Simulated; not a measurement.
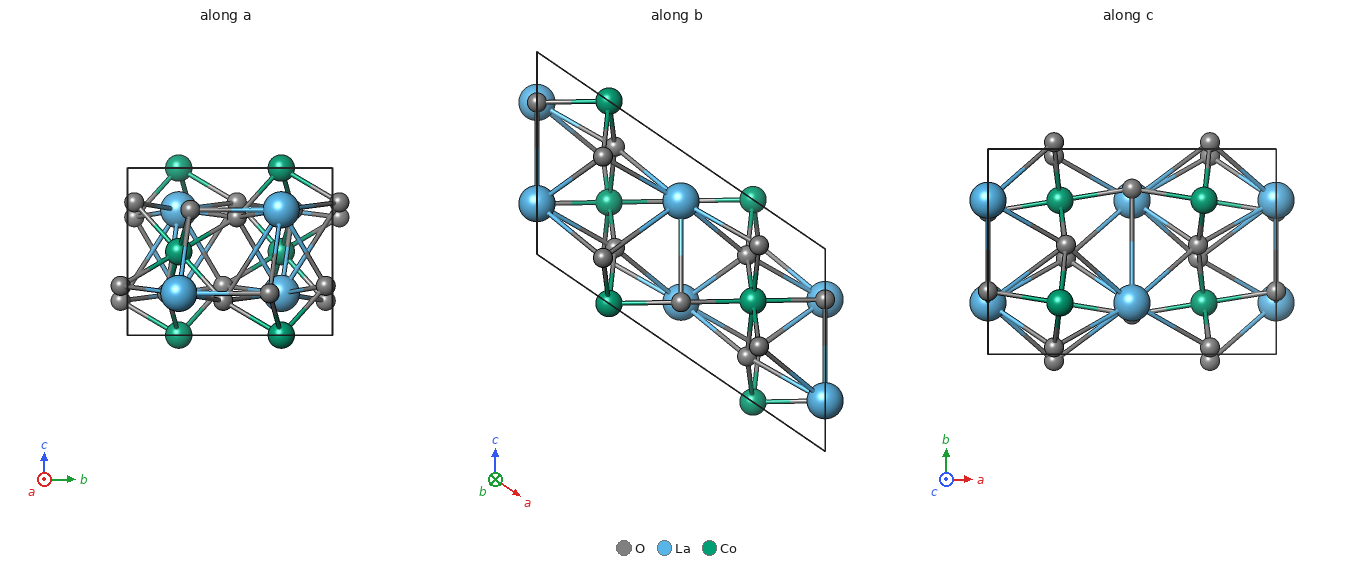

Drawn in the ball-and-stick manner and seen along the a axis, along the b axis and along the c axis. The conventional unit cell is drawn as a box.

The lattice constants are a = 9.22 Å, b = 5.42 Å, c = 5.35 Å, α = 90.00°, β = 124.38°, γ = 90.00°.

The composition is LaCoO3.

> Identify the Bravais lattice.

Base-centred monoclinic.

> Which space group does it belong to?

C2/c (No. 15), with O on 4e, La on 4e, O on 8f and Co on 4c.

The geometry is that of a structure as deposited in the Crystallography Open Database, scaled to 99.2 % of the listed volume, without relaxation. The program was used for an electronic-structure calculation on it.

The run behind this (10 atoms in its input) needed 1.9 min (wall time) on one thread (processor not recorded). The program was a development build.
